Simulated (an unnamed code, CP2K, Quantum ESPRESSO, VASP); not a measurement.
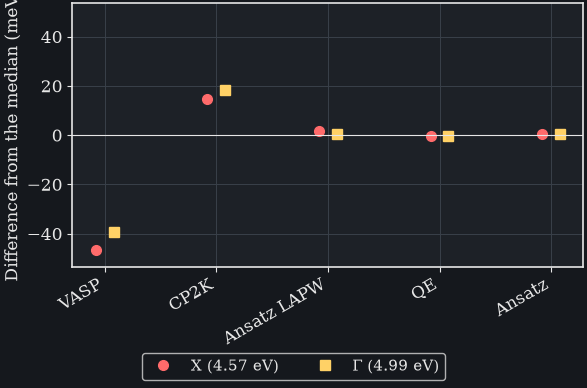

Lowest conduction level at each named k point, counted from the valence-band top at Γ, for HfO$_{2}$, space group Pca2_1, 12 atoms in the cell; a = 5.22 Å, b = 5.00 Å, c = 5.03 Å, α = 90.00°, β = 90.00°, γ = 90.00°. Five runs by four programs used PBE (no spin polarisation, no spin-orbit coupling) on the same cell and 5×6×5 k mesh. The plot shows each result less the median of the plane-wave and all-electron runs, which the legend gives. In reduced coordinates of the cell that was run, X is (0, 0.5, 0). The cell is at 10 GPa in unnamed-code LAPW. The smallest gap over all k points computed is less than these values: 4.48 eV in unnamed-code LAPW, from the valence top at Γ to the conduction bottom at (0.2, −0.5, 0.4) in reduced coordinates.

> What spread should one expect between these programs?

The plane-wave and all-electron programs (unnamed-code LAPW, the unnamed code, Quantum ESPRESSO and VASP) agree within 49 meV at these points; their potentials differ as well, also in the shells treated as valence.

| program | kind | valence electrons | X (eV) | Γ (eV) |
| --- | --- | --- | --- | --- |
| VASP | plane waves | 88 | 4.520 | 4.955 |
| CP2K | local basis | 96 | 4.581 | 5.013 |
| unnamed-code LAPW | all-electron | – | 4.568 | 4.995 |
| Quantum ESPRESSO | plane waves | 96 | 4.566 | 4.994 |
| unnamed code | plane waves | 152 | 4.567 | 4.995 |

Settings. VASP PAW PBE potentials, release 64 (Hf_pv, O), 520 eV cutoff, Fermi-Dirac smearing of 0.05 eV (VASP 6.6.1). POTENTIAL_UZH Hf GTH-PBE-q12, O GTH-PBE-q6; TZVP-MOLOPT-PBE-GTH basis, Gaussian smearing of 0.012 eV (CP2K 2026.2). all-electron LAPW, Fermi-Dirac smearing of 0.05 eV (unnamed code). SSSP 1.3 efficiency PBE, 816 eV cutoff, Fermi-Dirac smearing of 0.05 eV (Quantum ESPRESSO 7.5). Unnamed-code PAW earlier set, 930 eV cutoff, Fermi-Dirac smearing of 0.05 eV (unnamed code).

Spin-orbit coupling is left out, which matters for Hf. LDA, GGA and most meta-GGA functionals understate gaps. The usual form of HfO2 is monoclinic. CP2K: the basis of atomic orbitals isn't converged, which shifts gaps and empty levels.

Wall times with 12 atoms in the input: PBE single point in the unnamed code, 3.1 min on 8 threads; PBE band structure in the unnamed code, 4 min on 2 threads. They ran on various Arm Neoverse and Intel Xeon processors. The times give a sense of scale. The hosts were shared with other jobs. The unnamed code was a development build.
